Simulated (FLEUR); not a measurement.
# Energy of Sr3SnO along an even scaling of the cell

System: Sr3SnO (Pm-3m, 5 atoms in the cell).
Method: Kohn-Sham DFT of a periodic cell, PW91, all-electron, no spin polarisation (FLEUR MaX-R8.1 (patched build s14)).

The 5 runs differ only in the geometry, by an even scaling of the cell at fixed fractional positions. The structure derives from an entry of the Crystallography Open Database.

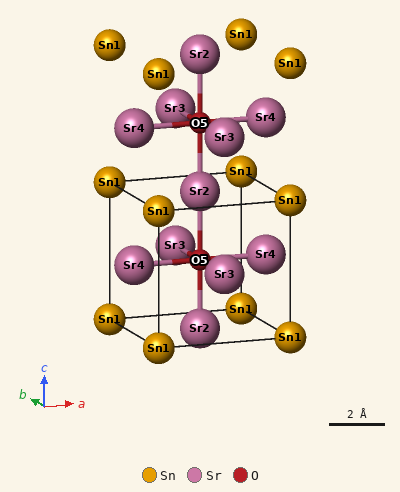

Figure 1. The structure of run 3 (ball-and-stick view of the cell of the calculation, repeated 1 × 1 × 2, seen slightly off an axis; atoms are numbered from 1 in the order of the input).

## Input of run 3
```
<?xml version="1.0" encoding="UTF-8" standalone="no"?>
<fleurInput fleurInputVersion="0.39">
   <comment>
      Sr3SnO                                                                                              
   </comment>
   <calculationSetup>
      <cutoffs Kmax="3.8" Gmax="11.8" GmaxXC="11.8" numbands="0"/>
      <scfLoop itmax="60" minDistance="0.00001" maxIterBroyd="15" imix="Anderson" alpha="0.05" precondParam="0.0" spinf="2.0"/>
      <coreElectrons ctail="T" frcor="F" kcrel="0" coretail_lmax="0"/>
      <xcFunctional name="pw91" relativisticCorrections="F"/>
      <magnetism jspins="1"/>
      <soc l_soc="F" theta="0.0" phi="0.0" spav="F"/>
      <expertModes spex="0" secvar="F"/>
      <geometryOptimization l_f="F" forcealpha="1.0" forcemix="BFGS" epsdisp="0.00001" epsforce="0.00001"/>
      <ldaU l_linMix="F" mixParam="0.05" spinf="1.0"/>
   </calculationSetup>
   <cell>
      <bzIntegration valenceElectrons="58.0" mode="hist" fermiSmearingEnergy="0.00183747">
         <kPointListSelection listName="default-1"/>
         <!-- k-points included here -->
         <xi:include xmlns:xi="http://www.w3.org/2001/XInclude" href="kpts.xml"> </xi:include>
      </bzIntegration>
      <!-- symmetry operations included here -->
      <xi:include xmlns:xi="http://www.w3.org/2001/XInclude" href="sym.xml"> </xi:include>
      <bulkLattice scale="1.0000000000">
         <bravaisMatrix>
            <row-1>    9.6753977579520001     0.0000000000000000     0.0000000000000000</row-1>
            <row-2>    0.0000000000000000     9.6753977579520001     0.0000000000000000</row-2>
            <row-3>    0.0000000000000000     0.0000000000000000     9.6753977579520001</row-3>
         </bravaisMatrix>
      </bulkLattice>
   </cell>
   <atomSpecies>
      <species name="Tin (Sn)" element="Sn" atomicNumber="50">
         <mtSphere radius="2.66" gridPoints="879" logIncrement="0.015"/>
         <atomicCutoffs lmax="11" lnonsphr="8"/>
         <electronConfig flipSpins="F">
            <coreConfig>(1s1/2) (2s1/2) (2p1/2) (2p3/2) (3s1/2) (3p1/2) (3p3/2) (3d3/2) (3d5/2)</coreConfig>
            <valenceConfig>(4s1/2) (4p1/2) (4p3/2) (5s1/2) (4d3/2) (4d5/2) (5p1/2) (5p3/2)</valenceConfig>
            <stateOccupation state="(5p1/2)" spinUp="0.333333" spinDown="0.333333"/>
            <stateOccupation state="(5p3/2)" spinUp="0.666667" spinDown="0.666667"/>
         </electronConfig>
         <energyParameters s="5" p="5" d="4" f="4"/>
         <lo type="SCLO" l="0" n="4" eDeriv="0"/>
         <lo type="SCLO" l="1" n="4" eDeriv="0"/>
         <lo type="SCLO" l="1" n="4" eDeriv="1"/>
         <lo type="SCLO" l="2" n="4" eDeriv="2"/>
         <lo type="SCLO" l="3" n="4" eDeriv="2"/>
      </species>
      <species name="Strontium (Sr)" element="Sr" atomicNumber="38">
         <mtSphere radius="2.4" gridPoints="817" logIncrement="0.015"/>
         <atomicCutoffs lmax="10" lnonsphr="8"/>
         <electronConfig flipSpins="F">
            <coreConfig>(1s1/2) (2s1/2) (2p1/2) (2p3/2) (3s1/2) (3p1/2) (3p3/2) (3d3/2) (3d5/2)</coreConfig>
            <valenceConfig>(4s1/2) (4p1/2) (4p3/2) (5s1/2)</valenceConfig>
         </electronConfig>
         <energyParameters s="5" p="4" d="4" f="4"/>
         <lo type="SCLO" l="0" n="4" eDeriv="0"/>
         <lo type="HELO" l="1" n="5" eDeriv="0"/>
         <lo type="HELO" l="1" n="5" eDeriv="1"/>
         <lo type="SCLO" l="2" n="4" eDeriv="2"/>
         <lo type="SCLO" l="3" n="4" eDeriv="2"/>
      </species>
      <species name="Oxygen (O)" element="O" atomicNumber="8">
         <mtSphere radius="1.95" gridPoints="665" logIncrement="0.016"/>
         <atomicCutoffs lmax="8" lnonsphr="6"/>
         <electronConfig flipSpins="F">
            <coreConfig>(1s1/2)</coreConfig>
            <valenceConfig>(2s1/2) (2p1/2) (2p3/2)</valenceConfig>
            <stateOccupation state="(2p1/2)" spinUp="0.666667" spinDown="0.666667"/>
            <stateOccupation state="(2p3/2)" spinUp="1.333333" spinDown="1.333333"/>
         </electronConfig>
         <energyParameters s="2" p="2" d="3" f="4"/>
         <lo type="SCLO" l="0" n="2" eDeriv="2"/>
         <lo type="SCLO" l="1" n="2" eDeriv="2"/>
         <lo type="SCLO" l="2" n="3" eDeriv="2"/>
      </species>
   </atomSpecies>
   <atomGroups>
      <atomGroup species="Tin (Sn)">
         <relPos label="                   1">.0000000000 .0000000000 .0000000000</relPos>
         <force calculate="T" relaxXYZ="TTT"/>
      </atomGroup>
      <atomGroup species="Strontium (Sr)">
         <relPos label="                   2">1.000/2.000 1.000/2.000 .0000000000</relPos>
         <relPos label="                   3">1.000/2.000 .0000000000 1.000/2.000</relPos>
         <relPos label="                   4">.0000000000 1.000/2.000 1.000/2.000</relPos>
         <force calculate="T" relaxXYZ="TTT"/>
      </atomGroup>
      <atomGroup species="Oxygen (O)">
         <relPos label="                   5">1.000/2.000 1.000/2.000 1.000/2.000</relPos>
         <force calculate="T" relaxXYZ="TTT"/>
      </atomGroup>
   </atomGroups>
   <output dos="F" band="F" slice="F">
      <checks vchk="F" cdinf="F"/>
      <bandDOS minEnergy="-.5*Htr" maxEnergy="0.5*Htr" sigma="0.015" storeEVData="T"/>
      <vacuumDOS vacdos="F" integ="F" star="F" nstars="0" locx1="0.0" locy1="0.0" locx2="0.0" locy2="0.0" nstm="0" tworkf="0.0"/>
      <unfoldingBand unfoldBand="F" supercellX="1" supercellY="1" supercellZ="1"/>
      <plotting iplot="0" polar="F">
         <plot TwoD="T" vec1="  1.0  0.0  0.0" vec2="  0.0  1.0  0.0" vec3="  0.0  0.0  1.0" zero="  0.0  0.0  0.0" file="plot"/>
      </plotting>
      <chargeDensitySlicing numkpt="0" minEigenval="0.0" maxEigenval="0.0" nnne="0" pallst="F"/>
      <specialOutput eonly="F"/>
      <magneticCircularDichroism mcd="F" energyLo="-10.0" energyUp="0.0"/>
   </output>
  <!-- We include the file relax.xml here to enable relaxations (see documentation) -->
  <xi:include xmlns:xi="http://www.w3.org/2001/XInclude" href="relax.xml"> <xi:fallback/> </xi:include>
</fleurInput>
```

Command:
```bash
inpgen -f crystal.txt -profile fastHighL; fleur
```

Run 4 has the same physical settings and fractional positions; its lattice vectors (Å) are:
```
   5.187376    0.000000    0.000000
   0.000000    5.187376    0.000000
   0.000000    0.000000    5.187376
```

## Results, with one run withheld

```csv
run,volume per atom (Å³),"free energy per atom, from the lowest run given (meV)"
1,25.233,28.35
2,25.770,14.97
3,26.844,0.00
4,27.917,?
5,28.454,1.98
```

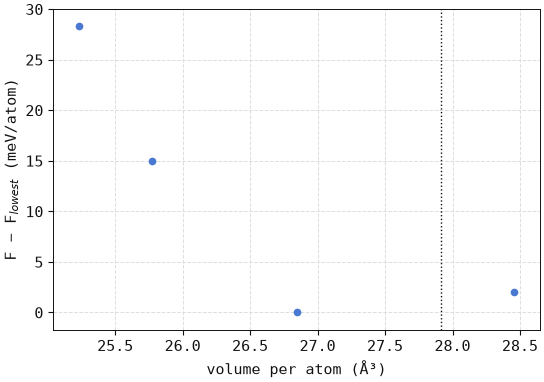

Figure 2. Free energy per atom of the runs given; the dotted line marks run 4.

What should run 4 give?

A quadratic polynomial in V^(−2/3) (the Birch–Murnaghan form), fitted to the 4 runs given, misses them by at most 0.01 meV per atom. With x = V^(−2/3) − 0.11242 Å⁻², it reads F = 2.8725 + 3898 x + 7.2626e+05 x² (meV per atom). At run 4 it gives −1.52 meV per atom, and the run itself gives −1.55. The fit has its minimum at 27.509 Å³ per atom, where V d²F/dV² gives 45.3 GPa: the bulk modulus at this level, since symmetry fixes the shape and the positions.

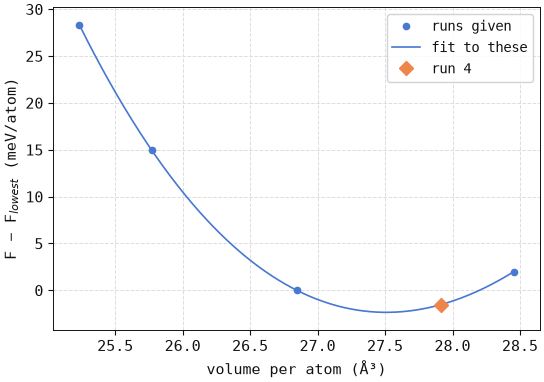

Figure 3. The fit and the withheld run.

## Output (run 4)
```
Welcome to FLEUR        (www.flapw.de)
      MaX-Release 8.1          (www.max-centre.eu)

 ========== k-point set info ==========
 Selected k-point list: default-1
 k-point list type: mesh
 5 x 5 x 5
 Number of k points: 10

 ------------Calculation Setup---------------------------
 Number of OMP-threads    :            1
 Number of basis functions:         1070
 Approximate size of matrices (H+S) per k-point:         0.017 GB
 --------------------------------------------------------

 Iteration:     1   Distance:      11.43735889 me/bohr^3

 Iteration:     2   Distance:       9.47926083 me/bohr^3

 Iteration:     3   Distance:       3.53871499 me/bohr^3

 Iteration:     4   Distance:       5.61703727 me/bohr^3

 Iteration:     5   Distance:       0.65962578 me/bohr^3

 Iteration:     6   Distance:       0.47862446 me/bohr^3

 Iteration:     7   Distance:       0.53725926 me/bohr^3

 Iteration:     8   Distance:       0.15621677 me/bohr^3

 Iteration:     9   Distance:       0.16752511 me/bohr^3

 Iteration:    10   Distance:       0.02060681 me/bohr^3

 Iteration:    11   Distance:       0.03673573 me/bohr^3

 Iteration:    12   Distance:       0.00682546 me/bohr^3

 Iteration:    13   Distance:       0.00189945 me/bohr^3

 Iteration:    14   Distance:       0.00112121 me/bohr^3

 Iteration:    15   Distance:       0.00009275 me/bohr^3

 Iteration:    16   Distance:       0.00008733 me/bohr^3

 Iteration:    17   Distance:       0.00005865 me/bohr^3

 Iteration:    18   Distance:       0.00001946 me/bohr^3

 Iteration:    19   Distance:       0.00000492 me/bohr^3

 ********************************************************************
 Run finished successfully
 Stop message:
   all done
 ********************************************************************
```

Run times: 5 timed runs behind this (PW91 equation of state; inputs of 5 atoms) took 70 to 88 s of wall time each (median 77 s), on one thread of AMD EPYC 7B13 (Zen 3). The hosts were shared, so the times are rough.
